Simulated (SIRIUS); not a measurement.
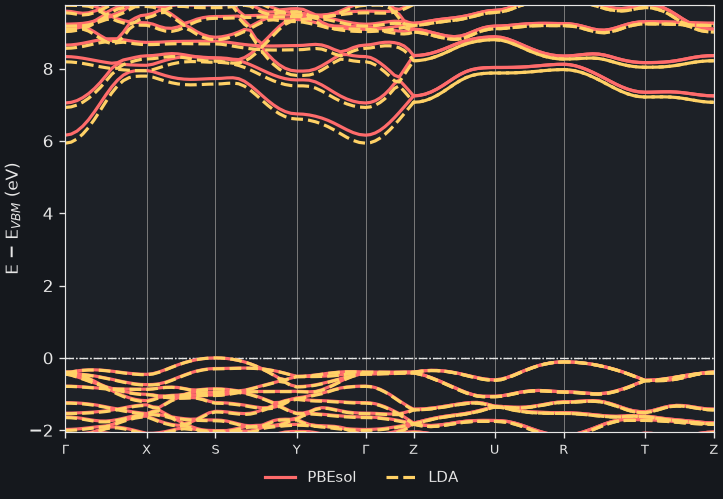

Band structures of CaF₂, space group Pmc2_1 (No. 26), 6 atoms in the cell (a = 3.53 Å, b = 4.17 Å, c = 5.98 Å, α = 90.00°, β = 90.00°, γ = 90.00°), by two methods on the same cell. Each is counted from its own valence-band top.

**How do the methods compare?**

PBEsol gives a gap of 6.16 eV along the path and LDA gives a gap of 5.94 eV along the path. Over the top 3 filled bands the two differ by 0.01 eV on average.

Settings. PBEsol: all-electron FP-LAPW, no spin polarisation, no spin-orbit coupling, 8×7×5 k mesh, Fermi-Dirac smearing of 0.05 eV (SIRIUS 7.12.0). LDA: all-electron FP-LAPW, no spin polarisation, no spin-orbit coupling, 8×7×5 k mesh, Fermi-Dirac smearing of 0.05 eV (SIRIUS).

In reduced coordinates of the cell that was run, X is (0.5, 0, 0), S is (0.5, 0.5, 0), Y is (0, 0.5, 0), Z is (0, 0, 0.5), U is (0.5, 0, 0.5), R is (0.5, 0.5, 0.5) and T is (0, 0.5, 0.5). LDA, GGA and most meta-GGA functionals understate gaps. The usual form of CaF2 is fluorite.

Wall times with 6 atoms in the input: LDA band structure, 26 min; PBEsol band structure, 30 min. They ran on one thread of Arm Neoverse V2. This isn't a like-for-like benchmark. The hosts were shared, so the times are rough.
